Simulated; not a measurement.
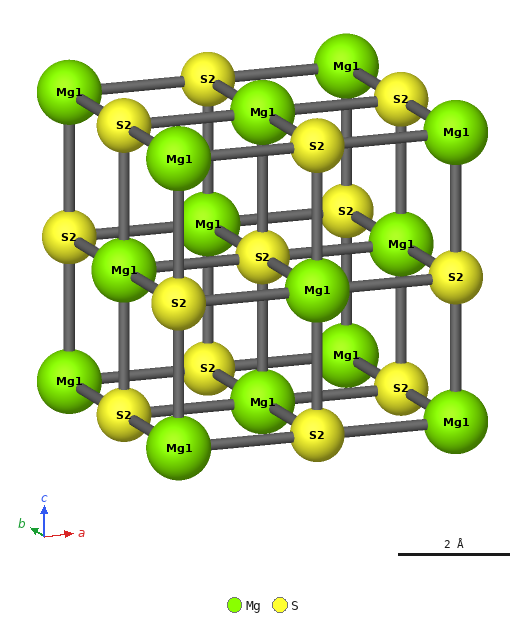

**Figure 1.** The structure (ball-and-stick view of the cell 4 times as large as that of the calculation, set on its symmetry axes, seen slightly off an axis; atoms are numbered from 1 in the order of the input).

## Two runs on MgS

System: MgS (Fm-3m, 2 atoms in the cell).
Method of run A: DFT PBEsol, scalar-relativistic, plane waves, PAW, no spin polarisation.

The structure derives from an entry of the Crystallography Open Database. Text and figures count atoms from 1; the logs count them from 0 in places.

The input, run A:
```yaml
crystal:
  lattice:
    - [0.0, 2.6839922225, 2.6839922225]
    - [2.6839922225, 0.0, 2.6839922225]
    - [2.6839922225, 2.6839922225, 0.0]
  atoms:
    - { symbol: Mg, position: [0.0, 0.0, 0.0] }
    - { symbol: S, position: [0.5, 0.5, 0.5] }
basis:
  ecutwfc: 420
kpoints:
  mp_grid: { grid: [8, 8, 8] }
hamiltonian:
  xc: pbesol
scf:
  occupations: { method: gaussian, width: 0.02 }
output:
  forces: true
  stress: true
  eigenvalues: true
```

Hardware: 1 thread of an x86-64 CPU, shared host.

Output, shortened to warnings, some set-up lines, iterations and results (run A):
```
Basis set: ecut = 420 eV, 749 PW (Γ), exchange–correlation on 54×54×54 points (8 copies of the dense FFT grid, shifted against one another)
Symmetry: 48 space group operations
k-points: 29 of 512
Initial density: superposition of atomic densities (neutral atoms: chi_scale 0, normalization atom), corrected by the library's trained network
[...]
SCF iter   1: F=—  HF=-2799.832382 eV  |F-HF|=—  |Δ(HF+E_count)|=         —  Δρ=3.67e-3  dr2=8.06e-3  ethr=1.77e-3  ⟨swp⟩=7.2  Hψ=2134  notcnv=0
SCF iter   2: F=—  HF=-2799.829451 eV  |F-HF|=—  |Δ(HF+E_count)|=   2.93e-3  Δρ=1.00e-3  dr2=2.27e-4  ethr=5.04e-5  ⟨swp⟩=2.0  Hψ=786  notcnv=0
SCF iter   3: F=—  HF=-2799.829452 eV  |F-HF|=—  |Δ(HF+E_count)|=   4.99e-7  Δρ=3.96e-4  dr2=3.85e-5  ethr=1.42e-6  ⟨swp⟩=2.2  Hψ=468  notcnv=0
SCF iter   4: F=—  HF=-2799.829470 eV  |F-HF|=—  |Δ(HF+E_count)|=   1.82e-5  Δρ=5.05e-5  dr2=5.45e-7  ethr=2.41e-7  ⟨swp⟩=1.0  Hψ=348  notcnv=0
SCF iter   5: F=-2799.829470 eV  HF=-2799.829470 eV  |F-HF|=3.17e-10  |Δ(HF+E_count)|=   2.34e-7  Δρ=3.93e-6  dr2=4.31e-9  ethr=3.41e-9  ⟨swp⟩=2.4  Hψ=458  notcnv=0
SCF iter   6: F=-2799.829470 eV  HF=-2799.829470 eV  |F-HF|=3.61e-10  |Δ(HF+E_count)|=   1.61e-9  Δρ=9.80e-7  dr2=4.96e-10  ethr=2.69e-11  ⟨swp⟩=1.8  Hψ=1076  notcnv=0
SCF 1 converged in 6 iterations: F = -2799.829470 eV  dr2 = 4.96e-10
SCF converged after 6 iterations
Free energy (F): -2799.829470 eV
Harris-Foulkes:  -2799.829470 eV  (|F-HF|=3.61e-10)
Internal energy: -2799.829470 eV  (E = F + TS)
E sigma→0 (E₀):  -2799.829470 eV
Fermi energy:    6.560811 eV
--- Per-component energies (eV) ---
  E_band       = -347.008976
  E_kinetic    = 182.562722
  E_local      = -1711.891607  (includes V_loc(G=0)·N_el)
  E_nonlocal   = 124.159267
  E_hartree    = 608.109011
  E_xc         = -125.204913
  E_vxc        = -125.117076  (∫ρ·V_xc dr)
  E_paw        = -865.965648  (= ΣΔE_a)
  E_vpaw       = -32.940261  (= ΣTr[D̂ρ^β])
  E_aug_tail   = -0.000003  (compensation charges beyond the density's cutoff)
  E_ewald      = -1011.719110
  E_core_change = 0.120812  (= ΣΔE_core)
  E_smearing   = -0.000000  (= −TS)
  E_closure    = 0.000000  (closes the sum)
  Σ components = -2799.829470   (vs F -2799.829470, Δ=0.00e0)
--- Forces (eV/Å), atoms counted from 1 ---
  atom   1  Mg    -0.00000000     0.00000000     0.00000000
  atom   2  S      0.00000000    -0.00000000    -0.00000000
  max |Σ_I F_I| component: 3.57e-30 eV/Å
--- Stress (GPa, compression-positive) ---
       -6.658065       0.000000       0.000000
        0.000000      -6.658065      -0.000000
       -0.000000       0.000000      -6.658065
  P = ⅓ Tr σ = -6.6581 GPa (-66.581 kbar)
```

The input of run B differs as follows (lines with − go, lines with + come):
```diff
-    - [0.0, 2.6839922225, 2.6839922225]
-    - [2.6839922225, 0.0, 2.6839922225]
-    - [2.6839922225, 2.6839922225, 0.0]
+    - [0.0, 2.5042182075, 2.5042182075]
+    - [2.5042182075, 0.0, 2.5042182075]
+    - [2.5042182075, 2.5042182075, 0.0]
-  xc: pbesol
+  xc: lda
+  populations: true
```

How does run B compare with run A?

The total energies belong to different methods, so their difference says nothing on which is more stable or more accurate. The gap on the mesh goes from 2.51 to 2.79 eV. The pressure goes from −6.66 to 6.88 GPa. The volume per atom goes from 19.33 to 15.70 Å³. The functional changes from PBEsol to LDA. The number of SCF iterations is the same. The plane waves at Γ go from 749 to 609.

Output, shortened to warnings, some set-up lines, iterations and results (run B):
```
Basis set: ecut = 420 eV, 609 PW (Γ)
Symmetry: 48 space group operations
k-points: 29 of 512
Initial density: superposition of atomic densities (neutral atoms: chi_scale 0, normalization atom), corrected by the library's trained network
[...]
SCF iter   1: F=—  HF=-2774.138239 eV  |F-HF|=—  |Δ(HF+E_count)|=         —  Δρ=7.36e-3  dr2=9.06e-3  ethr=1.77e-3  ⟨swp⟩=6.8  Hψ=2179  notcnv=0
SCF iter   2: F=—  HF=-2774.132186 eV  |F-HF|=—  |Δ(HF+E_count)|=   6.05e-3  Δρ=2.91e-3  dr2=1.36e-3  ethr=5.66e-5  ⟨swp⟩=2.7  Hψ=894  notcnv=0
SCF iter   3: F=—  HF=-2774.131510 eV  |F-HF|=—  |Δ(HF+E_count)|=   6.76e-4  Δρ=3.88e-4  dr2=2.44e-5  ethr=8.53e-6  ⟨swp⟩=2.0  Hψ=464  notcnv=0
SCF iter   4: F=—  HF=-2774.131501 eV  |F-HF|=—  |Δ(HF+E_count)|=   9.27e-6  Δρ=4.66e-5  dr2=2.87e-7  ethr=1.53e-7  ⟨swp⟩=2.7  Hψ=583  notcnv=0
SCF iter   5: F=-2774.131500 eV  HF=-2774.131500 eV  |F-HF|=3.29e-9  |Δ(HF+E_count)|=   3.21e-7  Δρ=5.87e-6  dr2=7.76e-9  ethr=1.80e-9  ⟨swp⟩=2.3  Hψ=488  notcnv=0
SCF iter   6: F=-2774.131500 eV  HF=-2774.131500 eV  |F-HF|=2.92e-9  |Δ(HF+E_count)|=  8.05e-11  Δρ=3.13e-6  dr2=3.19e-9  ethr=4.85e-11  ⟨swp⟩=2.0  Hψ=1232  notcnv=0
SCF 1 converged in 6 iterations: F = -2774.131500 eV  dr2 = 3.19e-9
SCF converged after 6 iterations
Free energy (F): -2774.131500 eV
Harris-Foulkes:  -2774.131500 eV  (|F-HF|=2.92e-9)
Internal energy: -2774.131500 eV  (E = F + TS)
E sigma→0 (E₀):  -2774.131500 eV
Fermi energy:    8.992713 eV
--- Per-component energies (eV) ---
  E_band       = -312.286284
  E_kinetic    = 188.860893
  E_local      = -1608.904177  (includes V_loc(G=0)·N_el)
  E_nonlocal   = 125.411590
  E_hartree    = 572.691598
  E_xc         = -128.078979
  E_vxc        = -129.101471  (∫ρ·V_xc dr)
  E_paw        = -840.067222  (= ΣΔE_a)
  E_vpaw       = -33.935512  (= ΣTr[D̂ρ^β])
  E_aug_tail   = 0.000006  (compensation charges beyond the density's cutoff)
  E_ewald      = -1084.348886
  E_core_change = 0.303677  (= ΣΔE_core)
  E_smearing   = -0.000000  (= −TS)
  E_closure    = -0.000000  (closes the sum)
  Σ components = -2774.131500   (vs F -2774.131500, Δ=0.00e0)
--- Forces (eV/Å), atoms counted from 1 ---
  atom   1  Mg    -0.00000000    -0.00000000     0.00000000
  atom   2  S      0.00000000    -0.00000000     0.00000000
  max |Σ_I F_I| component: 7.61e-30 eV/Å
--- Stress (GPa, compression-positive) ---
        6.883885      -0.000000      -0.000000
        0.000000       6.883885      -0.000000
       -0.000000      -0.000000       6.883885
  P = ⅓ Tr σ = 6.8839 GPa (68.839 kbar)
--- Löwdin populations: 2 sites ---
  site symbol       q [e]
     0     Mg      8.5545
     1      S      7.2906
  spilling = 0.009678 (of n_electrons = 16.000000)
```

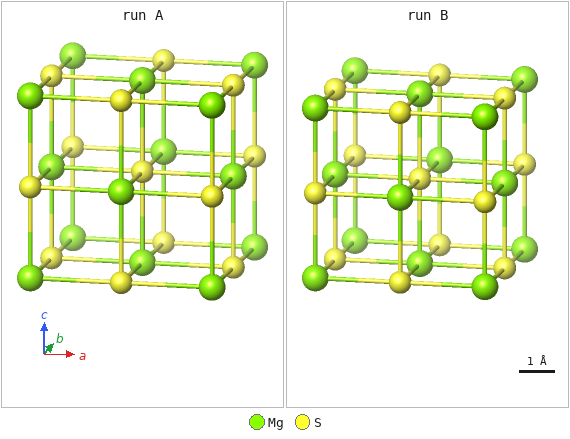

**Figure 2.** The two input geometries at one scale (ball-and-stick view of the cell 4 times as large as that of the calculation, set on its symmetry axes, seen slightly off an axis). No atom moves by more than 0.005 Å relative to the cell. Cell: a = b = c 5.368 → 5.008 Å (−6.7 %). Volume −18.8 %. Among the contacts that change: Mg–S 2.684 → 2.504 Å.

The two runs side by side:

```tsv
quantity	run A	run B
outcome	converged	converged
free energy per atom (eV)	−1399.9147	−1387.0658
gap on the mesh (eV)	2.51	2.79
pressure (GPa)	−6.66	6.88
volume per atom (Å³)	19.33	15.70
largest force (eV/Å)	0.000	0.000
SCF iterations	6	6
irreducible k-points	29	29
plane waves at Γ	749	609
wall time (shared host)	0.75 s	0.76 s
```

For run A: The cell is under a tension of 6.7 GPa at this level, so it is not at its volume of zero pressure. For run B: The cell is under a pressure of 6.9 GPa at this level, so it is not at its volume of zero pressure.
